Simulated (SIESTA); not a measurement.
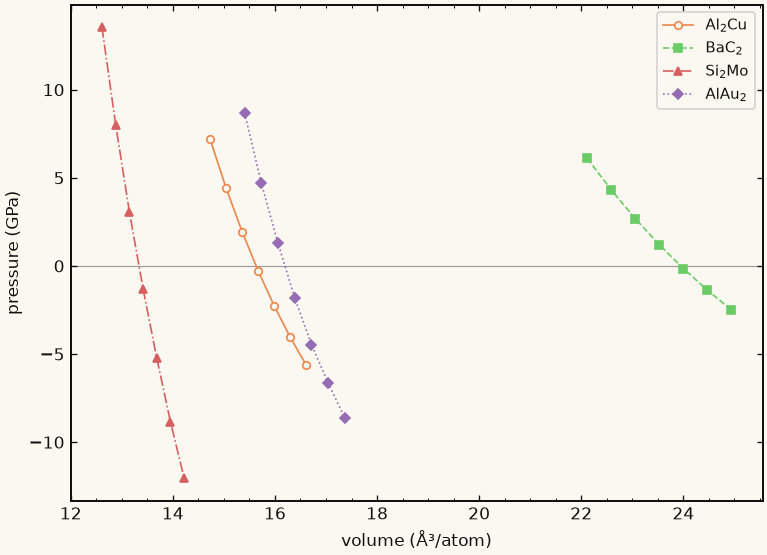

The picture above shows the pressure against volume, with one curve for each compound, for Al₂Cu, AlAu₂, BaC₂ and Si₂Mo (all in space group I4/mmm (No. 139)).

Method: DFT in numerical atomic orbitals with pseudopotentials, no spin polarisation; energies at scaled volumes of the given cell, shape and fractions fixed, counted from the fit's minimum, third-order Birch-Murnaghan fit (SIESTA 5.4.2). Level: PBEsol.

occupations Fermi–Dirac; smearing width 0.05 eV; potentials PseudoDojo 0.4 standard, converted to PSML, two zetas on semicore shells.

Settings that differ: Al2Cu: k mesh 9×9×9; BaC2: k mesh 9×9×9; Si2Mo: k mesh 12×12×12; AlAu2: k mesh 11×11×11.

Order the curves by fitted equilibrium volume, smallest first.

Si₂Mo 13.333, Al₂Cu 15.628, AlAu₂ 16.184, BaC₂ 23.945 Å³/atom.

Order the curves by fitted bulk modulus, smallest first.

BaC₂ 66.1, Al₂Cu 105.9, AlAu₂ 151.8, Si₂Mo 214.7 GPa.

Note: mulliken charges of long orbitals; short basis over semicore shells (Al2Cu, AlAu2); spin-orbit coupling left out, heavy elements (AlAu2); the atomic fractions, and in a volume scan the shape, are frozen while scaling, which makes layered, chain and framework solids too stiff.

The computed values:

Al₂Cu:
```tsv
volume (Å³/atom)	pressure (GPa)
14.73	7.18
15.04	4.41
15.36	1.94
15.67	-0.28
15.98	-2.26
16.30	-4.04
16.61	-5.62
```

BaC₂:
```tsv
volume (Å³/atom)	pressure (GPa)
22.12	6.10
22.59	4.31
23.06	2.68
23.53	1.20
24.00	-0.15
24.47	-1.38
24.94	-2.49
```

Si₂Mo:
```tsv
volume (Å³/atom)	pressure (GPa)
12.61	13.55
12.88	8.01
13.15	3.08
13.42	-1.29
13.68	-5.23
13.95	-8.84
14.22	-12.05
```

AlAu₂:
```tsv
volume (Å³/atom)	pressure (GPa)
15.40	8.69
15.73	4.70
16.06	1.29
16.39	-1.82
16.72	-4.46
17.04	-6.65
17.37	-8.65
```

Wall-clock times with 3 atoms in the input: PBEsol single point (6 runs), 32 to 37 s each; PBEsol equation of state (4 runs), 4.1 to 35 min each. They ran on one thread of Arm Neoverse V2 or Intel Xeon Platinum 8375C (Ice Lake). Each time covers all that its run computed. The hosts were shared with other jobs, which can slow a run.
